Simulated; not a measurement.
## WSe2: single-point calculation (part 1 of 2)

WSe2 (P6₃/mmc, 6 atoms in the cell), computed with DFT LDA+U+J, scalar-relativistic, plane waves, PAW, U = 4 eV, J = 0.9 eV on W atom 1 d; U = 4 eV, J = 0.9 eV on W atom 2 d, spin-polarised.

The structure derives from an entry of the Crystallography Open Database. It belongs to a series of runs on one base structure; here: random orbitals: harmonics, high filling. Figures and captions count atoms from 1; the log counts them from 0 in places.

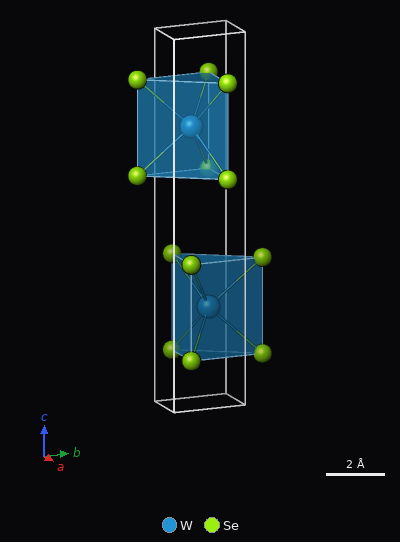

The structure as given in the input (polyhedral view of the cell of the calculation, seen slightly off an axis; polyhedra are completed across the faces of the cell).

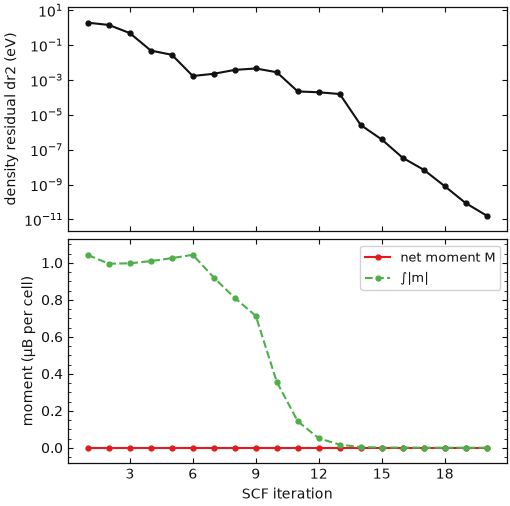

Convergence of the self-consistent field: density residual dr2 and magnetic moment against the SCF iteration. The residual falls almost steadily, with no more than small rises. The net moment stays at 0.0 μB per cell, and ∫|m| falls to zero.

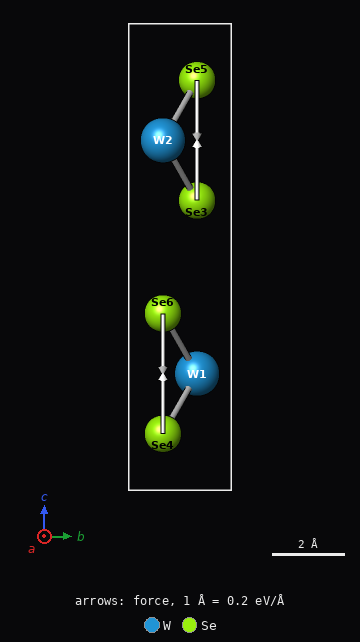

Forces on the atoms as white arrows (ball-and-stick view of the cell of the calculation, along the a axis; atoms are numbered from 1 in the order of the input). The largest act on all 4 Se atoms (0.35 eV/Å). The geometry is not a stationary point of this energy.

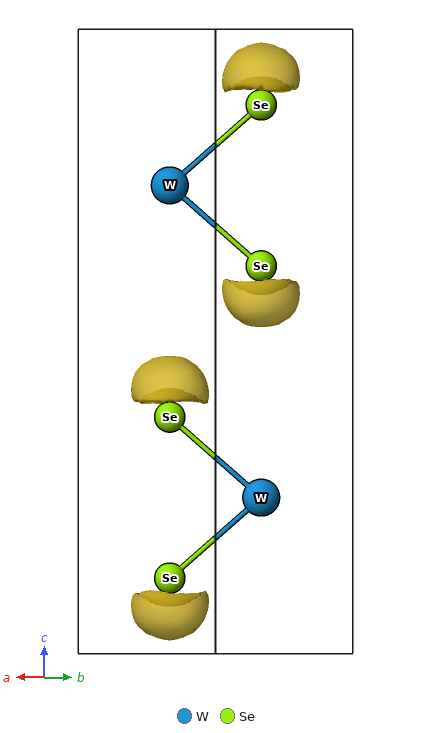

Isosurface of the ELF at 0.8 (yellow), seen along [110]. Core shells and regions of very low density are left out. Sticks mark near contacts. The outline is the cell set on symmetry axes. Profiles from the grid: W–Se (2.53 Å): the ELF is about 0.50 at the midpoint. The plotted fields are those of the smooth pseudo-waves, so they aren't physical inside the PAW spheres.

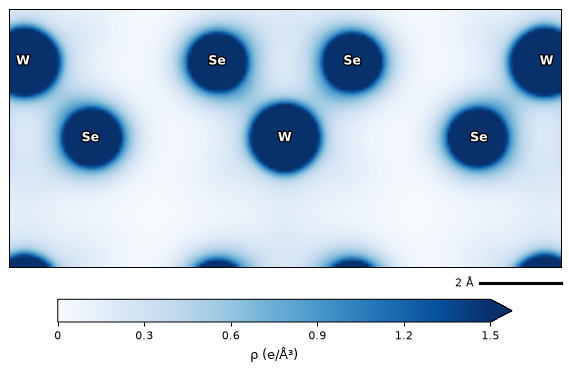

Valence pseudo-density on the (110) plane of the conventional cell. The plane passes through W and Se nuclei. W–Se (2.53 Å): the density is about 0.55 e/Å³ at the midpoint. Away from the nuclei the density in this plane falls to 0.02 e/Å³ at its lowest.

These pictures come from the run below.

The input:
```yaml
crystal:
  lattice:
    - [3.28999882, 0.0, 0.0]
    - [-1.64499941, 2.84922255, 0.0]
    - [0.0, 0.0, 12.97000144]
  atoms:
    - { symbol: W, position: [0.3333333333, 0.6666666667, 0.25], spin: 2.0 }
    - { symbol: W, position: [0.6666666667, 0.3333333333, 0.75], spin: -2.0 }
    - { symbol: Se, position: [0.3333333333, 0.6666666667, 0.621] }
    - { symbol: Se, position: [0.6666666667, 0.3333333333, 0.121] }
    - { symbol: Se, position: [0.3333333333, 0.6666666667, 0.879] }
    - { symbol: Se, position: [0.6666666667, 0.3333333333, 0.379] }
basis:
  ecutwfc: 420
  ecutrho_ratio: 4
kpoints:
  mp_grid: { grid: [7, 7, 2] }
hamiltonian:
  xc: lda
  hubbard:
    sites:
      - { site: 0, l: d, u: 4.0, j: 0.9, starting_ns: [{ spin: up, occupation_matrix: s0up }, { spin: down, occupation_matrix: s0down }] }
      - { site: 1, l: d, u: 4.0, j: 0.9, starting_ns: [{ spin: up, occupation_matrix: s1up }, { spin: down, occupation_matrix: s1down }] }
    double_counting: amf
    occupation_matrices:
      s0up:
        matrix:
          - [0.97, 0.0, 0.0, 0.0, 0.0]
          - [0.0, 0.02, 0.0, 0.0, 0.0]
          - [0.0, 0.0, 0.97, 0.0, 0.0]
          - [0.0, 0.0, 0.0, 0.02, 0.0]
          - [0.0, 0.0, 0.0, 0.0, 0.02]
      s0down:
        matrix:
          - [0.02, 0.0, 0.0, 0.0, 0.0]
          - [0.0, 0.02, 0.0, 0.0, 0.0]
          - [0.0, 0.0, 0.02, 0.0, 0.0]
          - [0.0, 0.0, 0.0, 0.02, 0.0]
          - [0.0, 0.0, 0.0, 0.0, 0.02]
      s1up:
        matrix:
          - [0.02, 0.0, 0.0, 0.0, 0.0]
          - [0.0, 0.02, 0.0, 0.0, 0.0]
          - [0.0, 0.0, 0.02, 0.0, 0.0]
          - [0.0, 0.0, 0.0, 0.02, 0.0]
          - [0.0, 0.0, 0.0, 0.0, 0.02]
      s1down:
        matrix:
          - [0.97, 0.0, 0.0, 0.0, 0.0]
          - [0.0, 0.02, 0.0, 0.0, 0.0]
          - [0.0, 0.0, 0.97, 0.0, 0.0]
          - [0.0, 0.0, 0.0, 0.02, 0.0]
          - [0.0, 0.0, 0.0, 0.0, 0.02]
    ns_hold: { iters: 5 }
scf:
  occupations: { method: gaussian, width: 0.05 }
  lower_state_search: "off"
  max_iter: 150
output:
  forces: true
  stress: true
  eigenvalues: true
  populations: true
  hubbard: { sites: [{ site: 0, l: d }, { site: 1, l: d }] }
  write_density: true
  write_potential: true
  elf: true
  volumetric_format: npy
magnetization:
  spin_polarized: true
```

Launch command:
```bash
dft run input.yaml --threads 4 --pin off --max-ram 6144MiB --backend cpu --events-out ev --progress --plain --runs-dir out
```

The program's output:
```
Warning: crystal.symmetry: narrowed to the stabiliser of the occupation matrices — unitary ops 12 → 4, anti-unitary 12 → 4; lowered by the specified shells (site 0, l: d), (site 1, l: d); largest admitted image defect 4.4e-16, smallest excluded 7.1e-1 — at a splitting's scale: the group the occupation matrices' own texture admits
W: projections on atomic orbitals take those of the free atom [Kr 4d10 4f14] 5s2 5p6 5d4 6s2, of charge +0.00 (hamiltonian.pseudopotentials.projection_atoms); the dataset's partial waves leave at most 6.5e-5 of an orbital's norm unspanned inside its sphere
Se: projections on atomic orbitals take those of the free atom [Ar] 3d10 4s2 4p4, of charge +0.00 (hamiltonian.pseudopotentials.projection_atoms); the dataset's partial waves leave at most 2.3e-6 of an orbital's norm unspanned inside its sphere
Engine: dft, aarch64-unknown-linux-gnu
Pseudopotentials: kind: paw
Pseudopotential: W, paw, valence charge 14, recommended cutoff 420 eV (normal), W.paw
Pseudopotential: Se, paw, valence charge 16, recommended cutoff 420 eV (normal), Se.paw
Functional definition: SPW92
  exchange = slater_x
  correlation = pw_c
Crystal: 6 atoms, lattice volume = 121.580 Å³
Basis set: ecut = 420 eV, 2419 PW (Γ)
Bands: 58, of which v1, the nominal top of the filled ones, is band 46 counted from 1 (45 counted from 0)
Symmetry: 4 space group operations
k-points: 32 of 98 (time reversal used)
Non-local potential: W, projectors of the file, l = 0: 3, l = 1: 2, l = 2: 2, l = 3: 1
Non-local potential: Se, projectors of the file, l = 0: 2, l = 1: 2, l = 2: 3, l = 3: 1
PAW form: soft (Blöchl's): semilocal exchange-correlation on the pseudo side does not see the compensation charge
PAW frozen core: W, regenerated for the run's functional, and the local potential with it (the file was generated under x = pbe(κ = 0.804, μ = 0.2195149727645171), c = pbe(β = 0.06672455060314922))
PAW frozen core: Se, regenerated for the run's functional, and the local potential with it (the file was generated under x = pbe(κ = 0.804, μ = 0.2195149727645171), c = pbe(β = 0.06672455060314922))
PAW one-centre angular grid: W, 590 points (default); XC on 64 Gauss nodes
PAW one-centre angular grid: Se, 590 points (default); XC on 64 Gauss nodes
Initial density: superposition of atomic densities (chi_scale 0.1, normalization cell)
Starting moments: Σ|m| = 4 μB on 2 of 6 sites
Initial wavefunctions: pseudopotential atomic-orbital guess
Functional: x = slater, c = lda
iter 1 solved again at ethr=2.08e-3 eV; its pass at ethr=3.10e-3 eV (dr2=1.91e0 eV) is discarded
```

Timing: the run behind this (6 atoms in its input) took 31 s on 4 threads of Arm Neoverse V2, with a peak memory of 0.71 GiB. The host was shared, so the time is rough. The program was a development build.
